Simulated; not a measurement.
# TlI: what the fields show

Input

```
crystal:
  lattice:
    - [4.1610685006, 0.0, 0.0]
    - [0.0, 4.1610685006, 0.0]
    - [0.0, 0.0, 8.3221370012]
  atoms:
    - { symbol: Tl, position: [-0.1360854069, 0.0, 0.0] }
    - { symbol: Tl, position: [0.1360854069, 0.0, 0.5] }
    - { symbol: I, position: [0.5, 0.5, 0.25] }
    - { symbol: I, position: [0.5, 0.5, 0.75] }
basis:
  ecutwfc: 420
kpoints:
  mp_grid: { grid: [6, 6, 4] }
hamiltonian:
  xc: pbe
  dispersion: d3bj
scf:
  occupations: { method: gaussian, width: 0.05 }
output:
  forces: true
  stress: true
  eigenvalues: true
  write_density: true
  write_potential: true
  elf: true
  volumetric_format: npy
```

Launched as:

```sh
dft run input.yaml --threads 1 --pin off --max-ram 2048MiB --backend cpu --events-out ev --progress --plain --runs-dir out
```

Below, planes, directions and counts refer to the conventional cell (a = 8.32 Å, b = 4.16 Å, c = 4.16 Å, α = 90.00°, β = 90.00°, γ = 90.00°).

Space group Pmma; changed on purpose from its base cell (mode 4 frozen in at -0.571 Å, equal normal strain along x, y and z -0.0083); not relaxed (largest force 0.4 eV/Å).

All numbers below come from DFT PBE+D3(BJ), scalar-relativistic, plane waves, PAW.

The density is the valence pseudo-density of a PAW calculation; it isn't the true density close to the nuclei.

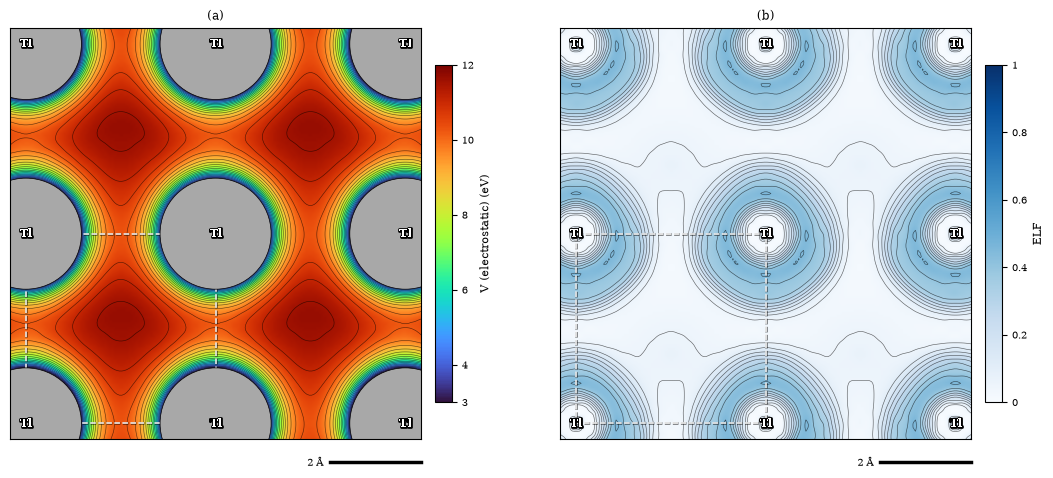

Figure 1. (a) electrostatic potential (local pseudopotential plus Hartree) felt by an electron; (b) electron localisation function on the (100) plane of the conventional cell. Grey discs cover the atomic cores in the potential map.

Q: Describe what can be read from this map.

A: The plane passes through Tl nuclei.
Outside the cores the potential energy rises away from the atoms and is highest about 2.3 Å from the nearest atoms; its zero is arbitrary.

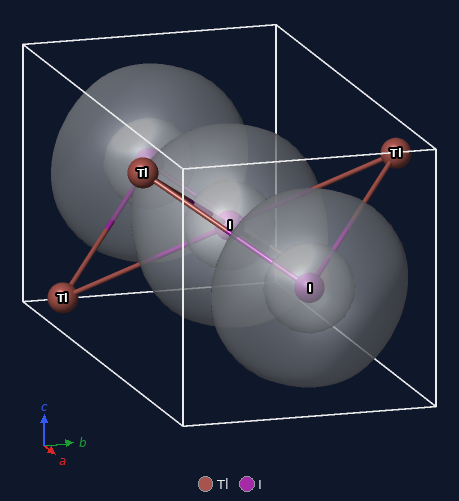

Figure 2. Isosurface of the electron localisation function at 0.55 (grey), seen slightly off an axis. Core shells and regions of very low density are left out. Sticks mark near contacts.

Q: What do the ELF domains correspond to?

A: The surface consists of two regions wrapped around I (the valence shell of each), counted in one cell of 4 atoms. Regions shared between cells count once. Profiles from the grid: Tl–I (3.31 Å): the ELF is about 0.25 at the midpoint.

Q: Does the calculation give a band gap?

A: It is gapped, with a Kohn–Sham gap of 1.2 eV on the k-point mesh, an upper bound to the gap of this method.

Cost: the PBE+D3(BJ) single point behind this (4 atoms in its input) took 18 s on one thread of Arm Neoverse V1. The host was shared, so the time is rough. The program was a development build.
